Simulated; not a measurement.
## Run report: Si3C3N, geometry relaxation (part 3 of 3)

The same run, continued: Si3C3N (slab, 7 atoms in the cell); DFT PBEsol, scalar-relativistic, plane waves, PAW, spin-polarised; cutoff 420 eV, 9×9×1 k-mesh, Gaussian smearing of 0.05 eV, collinear spins. The structure derives from an entry of the Crystallography Open Database. The input holds or restrains some coordinates. It belongs to a series of runs on one base structure; here: N put at a bridge C-C site.

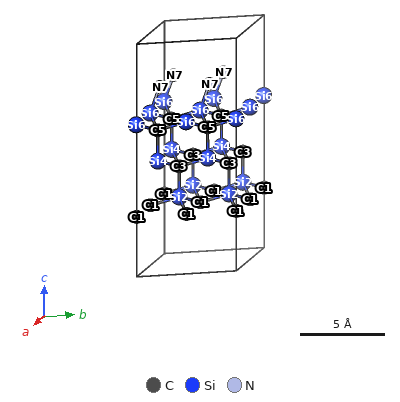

The geometry at step 4 of the log (ball-and-stick view of the 2 × 2 repeat of the cell, with the vacuum cut short, seen slightly off an axis; atoms are numbered from 1 in the order of the input).

## Output, continued
```
  k-point 2 ↑: bands = ["-16.6000", "-15.8049", "-14.2616", "-12.9673", "-8.2132", "-6.3488", "-5.4698", "-5.0694", "-4.0447", "-4.0163", "-3.3945", "-3.3055", "-2.6274", "-2.1085", "-1.8755", "-1.0624", "2.3597", "3.6788", "4.7282", "5.1989", "5.4556", "6.0335", "6.5157"]
  k-point 24 ↓: bands = ["-14.7563", "-13.8829", "-12.7258", "-12.0915", "-8.6610", "-8.0165", "-7.2916", "-6.4365", "-5.8874", "-5.3093", "-4.8986", "-4.1817", "-2.3669", "-2.2394", "-0.8537", "0.0217", "2.8063", "3.3022", "4.9358", "5.5753", "6.1719", "6.6388", "6.8064"]
--- Relaxed structure (7 steps of the walk, 7 accepted, 0 SCFs on fresh bases) ---
  F+E_penalty+E_count = -2978.33564138 eV   max|allowed force component| = 1.783e-2 eV/Å
  atoms:
    - { symbol: C, position: [0.0, 0.0, 0.3446952888999999] }
    - { symbol: Si, position: [0.3333333333499999, 0.6666666667, 0.3701958053999999] }
    - { symbol: C, position: [0.3333333333499999, 0.6666666667, 0.4466973547999999] }
    - { symbol: Si, position: [0.6666866445945702, 0.3333732891891402, 0.4719730205459001] }
    - { symbol: C, position: [0.6663946310447348, 0.33278926208946974, 0.5483559203821058] }
    - { symbol: Si, position: [-0.0004419618740309536, -0.0008839237480619073, 0.5738412243949279] }
    - { symbol: N, position: [0.046913712796681405, 0.09382742559336284, 0.6445951254375022] }
--- Löwdin populations: 7 sites ---
  site symbol       q [e]    m [muB]
     0      C      4.6641    -0.8613
     1     Si      2.9982     0.0438
     2      C      4.9475    -0.1230
     3     Si      2.9544     0.0121
     4      C      4.9566     0.1028
     5     Si      2.8946    -0.0491
     6      N      5.2622     1.7980
  spilling = 0.011118 (of n_electrons = 29.000000)
```

## File populations.tsv
```
# site	symbol	l	j	q_up	q_dn
# orbitals = lowdin
# n_electrons = 29.000000
# spilling = 0.011118
0	C	0_2S	-	0.593277	0.669999
0	C	1_2P	-	1.308109	2.092684
1	Si	0_3S	-	0.464889	0.451564
1	Si	1_3P	-	1.056105	1.025648
2	C	0_2S	-	0.579765	0.592236
2	C	1_2P	-	1.832514	1.943002
3	Si	0_3S	-	0.455344	0.454230
3	Si	1_3P	-	1.027891	1.016910
4	C	0_2S	-	0.594584	0.575781
4	C	1_2P	-	1.935115	1.851114
5	Si	0_3S	-	0.443062	0.456266
5	Si	1_3P	-	0.979708	1.015575
6	N	0_2S	-	0.903452	0.869804
6	N	1_2P	-	2.626647	0.862294
```

## Trajectory as extended XYZ (Å, eV, eV/Å), 7 frames, from step=1 to step=7
```
7
Lattice="3.0806 0.0000 0.0000 -1.5403 2.6679 0.0000 0.0000 0.0000 24.6595" Properties=species:S:1:pos:R:3:forces:R:3 step=1 energy=-2978.09597
C     0.0000    0.0000    8.5000    0.0000  -0.0056   2.4367
Si    0.0000    1.7786    9.1288    0.0000   0.0073  -3.0700
C     0.0000    1.7786   11.0153    0.0000   0.0371   0.1118
Si    1.5403    0.8893   11.5939    0.0000   0.0464   1.1103
C     1.5403    0.8893   13.5666    0.0000  -0.0089  -2.3842
Si    0.0000    0.0000   14.0742    0.0000   0.4587   2.4433
N     0.0000    0.8893   15.6742    0.0000  -0.5350  -0.6480
7
Lattice="3.0806 0.0000 0.0000 -1.5403 2.6679 0.0000 0.0000 0.0000 24.6595" Properties=species:S:1:pos:R:3:forces:R:3 step=2 energy=-2978.25230
C     0.0000    0.0000    8.5000    0.0000  -0.0086   2.3641
Si    0.0000    1.7786    9.1288    0.0000   0.0045  -2.8370
C     0.0000    1.7786   11.0153    0.0000   0.0183   0.3099
Si    1.5403    0.8887   11.6194    0.0000  -0.0081   0.8202
C     1.5403    0.8622   13.5638    0.0000  -0.0084  -1.1795
Si    0.0000   -0.0296   14.1632    0.0000   0.3831   1.0822
N     0.0000    0.8094   15.7652    0.0000  -0.3776  -0.5637
7
Lattice="3.0806 0.0000 0.0000 -1.5403 2.6679 0.0000 0.0000 0.0000 24.6595" Properties=species:S:1:pos:R:3:forces:R:3 step=3 energy=-2978.29828
C     0.0000    0.0000    8.5000    0.0000   0.0028   2.2433
Si    0.0000    1.7786    9.1288    0.0000  -0.0103  -2.5612
C     0.0000    1.7786   11.0153    0.0000   0.0195   0.2412
Si    1.5403    0.8885   11.6373    0.0000  -0.0170  -0.5086
C     1.5403    0.8555   13.4841    0.0000   0.0245   0.5743
Si    0.0000   -0.0357   14.1421    0.0000   0.0573   0.0347
N     0.0000    0.7353   15.7290    0.0000  -0.0767  -0.0253
7
Lattice="3.0806 0.0000 0.0000 -1.5403 2.6679 0.0000 0.0000 0.0000 24.6595" Properties=species:S:1:pos:R:3:forces:R:3 step=4 energy=-2978.32070
C     0.0000    0.0000    8.5000    0.0000  -0.0003   2.2914
Si    0.0000    1.7786    9.1288    0.0000  -0.0070  -2.6404
C     0.0000    1.7786   11.0153    0.0000   0.0141   0.3486
Si    1.5403    0.8886   11.6364    0.0000  -0.0079   0.1979
C     1.5403    0.8702   13.5322    0.0000  -0.0683  -0.1674
Si    0.0000   -0.0259   14.1705    0.0000   0.1453  -0.0208
N     0.0000    0.5641   15.8324    0.0000  -0.0759  -0.0099
7
Lattice="3.0806 0.0000 0.0000 -1.5403 2.6679 0.0000 0.0000 0.0000 24.6595" Properties=species:S:1:pos:R:3:forces:R:3 step=5 energy=-2978.33286
C     0.0000    0.0000    8.5000    0.0000  -0.0020   2.2876
Si    0.0000    1.7786    9.1288    0.0000  -0.0034  -2.6301
C     0.0000    1.7786   11.0153    0.0000   0.0211   0.3320
Si    1.5403    0.8894   11.6367    0.0000  -0.0058   0.1254
C     1.5403    0.8835   13.5278    0.0000  -0.0464  -0.1090
Si    0.0000   -0.0099   14.1578    0.0000   0.0739   0.0164
N     0.0000    0.3741   15.8800    0.0000  -0.0374  -0.0223
7
Lattice="3.0806 0.0000 0.0000 -1.5403 2.6679 0.0000 0.0000 0.0000 24.6595" Properties=species:S:1:pos:R:3:forces:R:3 step=6 energy=-2978.33564
C     0.0000    0.0000    8.5000    0.0000  -0.0021   2.2819
Si    0.0000    1.7786    9.1288    0.0000  -0.0020  -2.6123
C     0.0000    1.7786   11.0153    0.0000   0.0146   0.3365
Si    1.5403    0.8894   11.6386    0.0000  -0.0002  -0.0076
C     1.5403    0.8878   13.5222    0.0000   0.0008   0.0017
Si    0.0000   -0.0024   14.1506    0.0000  -0.0096  -0.0178
N     0.0000    0.2503   15.8954    0.0000  -0.0017   0.0176
7
Lattice="3.0806 0.0000 0.0000 -1.5403 2.6679 0.0000 0.0000 0.0000 24.6595" Properties=species:S:1:pos:R:3:forces:R:3 step=7 energy=-2978.33564
C     0.0000    0.0000    8.5000    0.0000  -0.0021   2.2819
Si    0.0000    1.7786    9.1288    0.0000  -0.0020  -2.6123
C     0.0000    1.7786   11.0153    0.0000   0.0146   0.3365
Si    1.5403    0.8894   11.6386    0.0000  -0.0002  -0.0076
C     1.5403    0.8878   13.5222    0.0000   0.0008   0.0017
Si    0.0000   -0.0024   14.1506    0.0000  -0.0096  -0.0178
N     0.0000    0.2503   15.8954    0.0000  -0.0017   0.0176
```

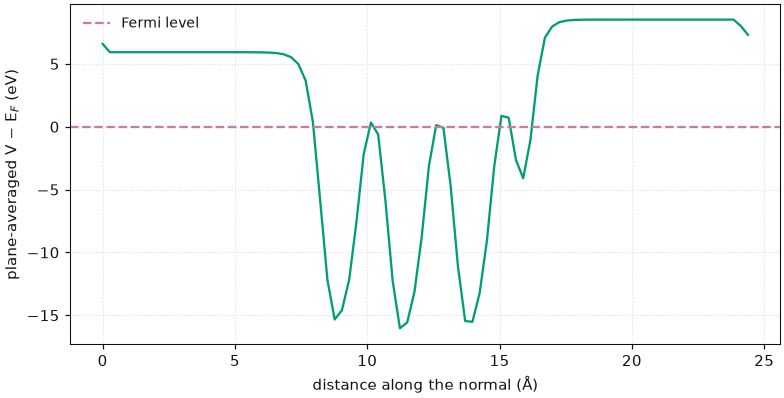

Plane average of the electrostatic potential energy of an electron across the cell, from the Fermi level. The vacuum level lies 8.53 eV above the Fermi level on the upper side and 5.93 eV on the lower.

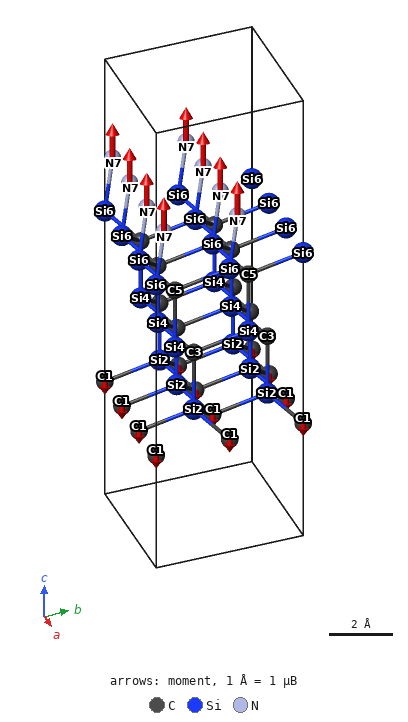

Magnetic moments of the sites as red arrows (ball-and-stick view of the 3 × 2 repeat of the cell, with the vacuum cut short, seen slightly off an axis; atoms are numbered from 1 in the order of the input); small moments hardly show. The run is collinear, so the axis drawn is arbitrary. Site moments: N7 (1.15 μB); C1 (−0.44 μB); C3 (−0.08 μB); C5 (0.07 μB). They are counted near the atoms and needn't add up to the moment of the cell.

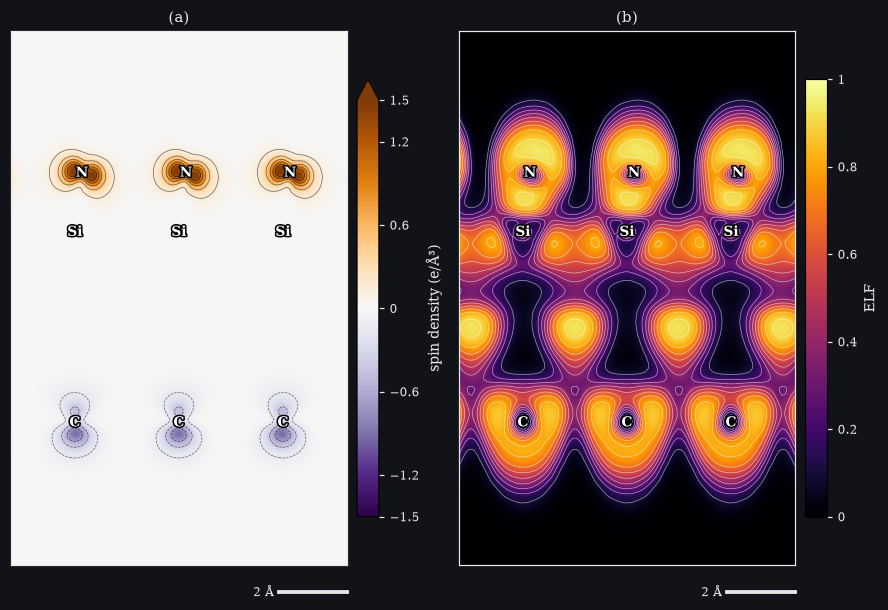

(a) magnetisation density (up minus down); (b) ELF on the (100) plane of the calculation cell, a cut from vacuum to vacuum. The section cuts through C, Si and N sites. Si–N (1.76 Å): the ELF peaks at about 0.90 between the atoms, which marks a shared but strongly polarised pair. The largest spin moments sit on C: −0.4 μB; N: +1.1 μB in one cell of 7 atoms: ferrimagnetic. The cell of the calculation (7 atoms) carries 0.9 μB net. The plotted fields are those of the smooth pseudo-waves, so they aren't physical inside the PAW spheres.

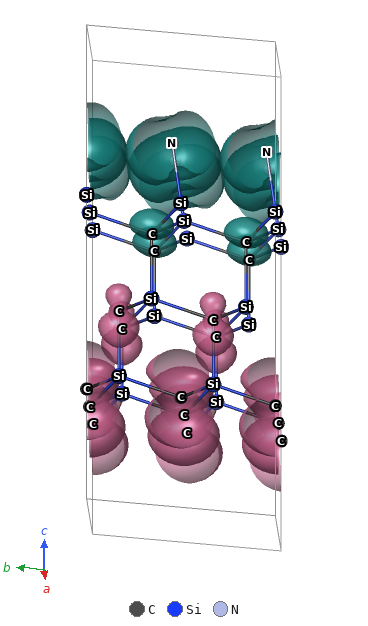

Isosurfaces of the spin density at +0.03 (teal) and −0.03 e/Å³ (pink), seen at an oblique angle. Sticks mark near contacts. The largest spin moments sit on C: −0.4 μB; N: +1.1 μB in one cell of 7 atoms: ferrimagnetic. The cell of the calculation (7 atoms) carries 0.9 μB net.

The run was set up as follows.

## Input file
```yaml
crystal:
  lattice:
    - [3.0806203173, 0.0, 0.0]
    - [-1.5403101587, 2.6678954542, 0.0]
    - [0.0, 0.0, 24.6594609016]
  atoms:
    - { symbol: C, position: [0.0, 0.0, 0.3446952889] }
    - { symbol: Si, position: [0.3333333333, 0.6666666667, 0.3701958054] }
    - { symbol: C, position: [0.3333333333, 0.6666666667, 0.4466973548] }
    - { symbol: Si, position: [0.6666666667, 0.3333333333, 0.4701594196] }
    - { symbol: C, position: [0.6666666667, 0.3333333333, 0.5501572458] }
    - { symbol: Si, position: [0.0, 0.0, 0.5707436235] }
    - { symbol: "N", position: [0.1666666667, 0.3333333333, 0.6356274426], spin: 3.0 }
basis:
  ecutwfc: 420
kpoints:
  mp_grid: { grid: [9, 9, 1] }
hamiltonian:
  xc: pbesol
scf:
  occupations: { method: gaussian, width: 0.05 }
output:
  forces: true
  eigenvalues: true
  populations: true
  write_density: true
  write_potential: true
  elf: true
  volumetric_format: npy
magnetization:
  spin_polarized: true
relax:
  adjacent_minimum: "off"
  f_tol: 0.03
  max_steps: 70
  constraints: [{ sites: [0, 1, 2] }]
efield:
  axis: 3
  dipole_correction: true
  ramp_width: 0.04
```

Run as:
```bash
dft run input.yaml --threads 1 --pin off --max-ram 2560MiB --backend cpu --events-out ev --progress --plain --runs-dir out
```

## Key numbers

| quantity | value |
| --- | --- |
| outcome | converged under the restraints of the input |
| electrons treated | 29 |
| free energy | −2978.3356 eV |
| work function, top face | 8.53 eV |
| work function, bottom face | 5.93 eV |
| Fermi energy | −1.495 eV |
| gap on the k-point mesh | none (metallic) |
| net moment of the cell | 0.93 μB |
| integrated absolute moment | 2.92 μB |
| final volume | 202.67 Å³ |
| work function (upper face) | 8.53 eV |
| largest force (length of the vector) at the end, held atoms and coordinates included | 2.612 eV/Å |
| hardware | 1 thread of Intel Xeon @ 2.50GHz (Skylake/Cascade Lake), 189 GiB of memory available, shared host |
| wall time | 11 min |
| peak memory | 0.58 GiB |

The program warns: the exchange-correlation potential is rough where the density is thin.
